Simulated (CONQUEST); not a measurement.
# TiSeS: 7 runs along one coordinate

System: TiSeS (P3m1, 6 atoms in the cell).
Method: Kohn-Sham DFT of a periodic cell, PBE, PseudoDojo NC PBE, no spin polarisation (CONQUEST 1.3).

The 7 runs differ only in the geometry, by an even scaling of the cell at fixed fractional positions. The structure derives from a Materials Project entry.

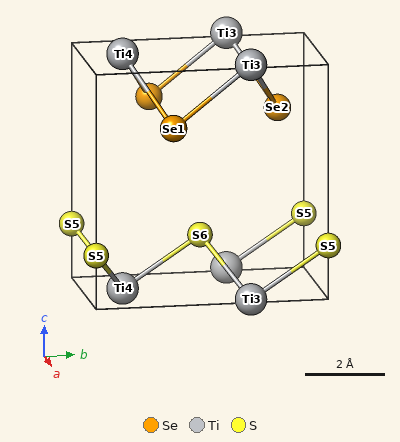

Figure 1. The structure of run 4 (ball-and-stick view of the cell of the calculation, seen slightly off an axis; atoms are numbered from 1 in the order of the input).

### Input of run 4
```
IO.Title TiSeS
IO.Coordinates coords.dat
IO.FractionalAtomicCoords T
IO.Iprint 2
IO.Iprint_init 1
General.NumberOfSpecies 3
General.PseudopotentialType hamann
AtomMove.TypeOfRun static
AtomMove.FullStress T
Grid.PointsAlongX 40
Grid.PointsAlongY 64
Grid.PointsAlongZ 72
DM.SolutionMethod diagon
Diag.MPMesh T
Diag.GammaCentred T
Diag.MPMeshX 8
Diag.MPMeshY 5
Diag.MPMeshZ 5
Diag.kT 0.00183747
minE.SCTolerance 1e-6
SC.MaxIters 100
IO.AtomChargeOutput T
%block ChemicalSpeciesLabel
1 78.960 Se
2 47.880 Ti
3 32.070 S
%endblock
```

Command:
```bash
OMP_NUM_THREADS=1 Conquest
```

Lattice vectors (Å) and fractional positions of run 4:
```
   3.488268    0.000000    0.000000
   0.000000    6.041857    0.000000
   0.000000    0.000000    6.181894
Se  0.000000  0.333333  0.756789
Se  0.500000  0.833333  0.756789
Ti  0.000000  0.666667  0.014023
Ti  0.500000  0.166667  0.014023
S   0.000000  0.000000  0.229186
S   0.500000  0.500000  0.229186
```

Run 5 has the same physical settings and fractional positions; its lattice vectors (Å) are:
```
   3.511370    0.000000    0.000000
   0.000000    6.081871    0.000000
   0.000000    0.000000    6.222835
```

### Results, with one run withheld

| run | volume per atom (Å³) | free energy per atom, from the lowest run given (meV) | pressure (GPa) |
| --- | --- | --- | --- |
| 1 | 20.412 | 36.35 | 7.76 |
| 2 | 20.846 | 18.51 | 5.46 |
| 3 | 21.280 | 6.57 | 3.39 |
| 4 | 21.715 | 0.00 | 1.49 |
| 5 | 22.149 | ? | ? |
| 6 | 22.583 | 1.05 | −1.73 |
| 7 | 23.017 | 7.76 | −3.18 |

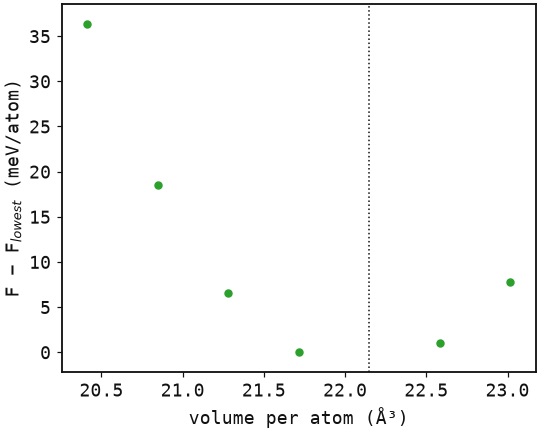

Figure 2. Free energy per atom of the runs given; the dotted line marks run 5.

Fit the runs given and predict run 5.

A cubic polynomial in V^(−2/3) (the Birch–Murnaghan form), fitted to the 6 runs given, misses them by at most 0.01 meV per atom. With x = V^(−2/3) − 0.12889 Å⁻², it reads F = 1.1157 + 3023.3 x + 8.0588e+05 x² − 64529 x³ (meV per atom). At run 5 it gives −1.68 meV per atom, and the run itself gives −1.66. The slope of the fit gives a pressure −dF/dV of −0.22 GPa there, and the run prints −0.22 GPa. The fit has its minimum at 22.091 Å³ per atom, where V d²F/dV² gives 83.9 GPa. Cell shape and fractional positions are held, so this is the stiffness under even scaling; the relaxed bulk modulus wasn't computed and can be far lower in a crystal of layers, chains or molecules like this one.

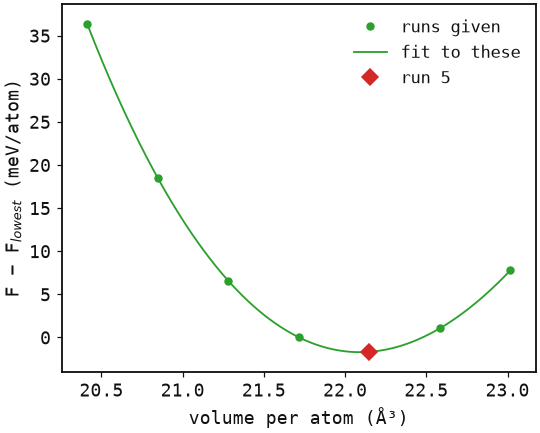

Figure 3. The fit and the withheld run.

### Some lines of the output (run 5)
```
[...]
          DFT Total Energy                 :      -383.467956639413842 Ha
          Free Energy (E-TS)               :      -383.472181018229264 Ha
          DFT Total Energy                 :      -383.471493497276469 Ha
          Free Energy (E-TS)               :      -383.472139391229348 Ha
          DFT Total Energy                 :      -383.471591660048659 Ha
          Free Energy (E-TS)               :      -383.472122216746925 Ha
          DFT Total Energy                 :      -383.471706211379001 Ha
          Free Energy (E-TS)               :      -383.472121669357477 Ha
          DFT Total Energy                 :      -383.471707439082536 Ha
          Free Energy (E-TS)               :      -383.472121787662388 Ha
          DFT Total Energy                 :      -383.471707559250092 Ha
      | Free Energy as E-TS      =      -383.472121787662388 Ha
      |* DFT total energy        =      -383.471707559250092 Ha
    force: Average pressure:     -0.22168905 GPa
```

Notes: With a small basis of atomic orbitals these values can differ much from converged plane-wave results.

Timing: 7 timed runs behind this (PBE equation of state) took 77 s to 1.7 min of wall time each (median 83 s), on one thread of AMD EPYC 9R45 (Zen 5). The hosts were shared, so the times are rough.
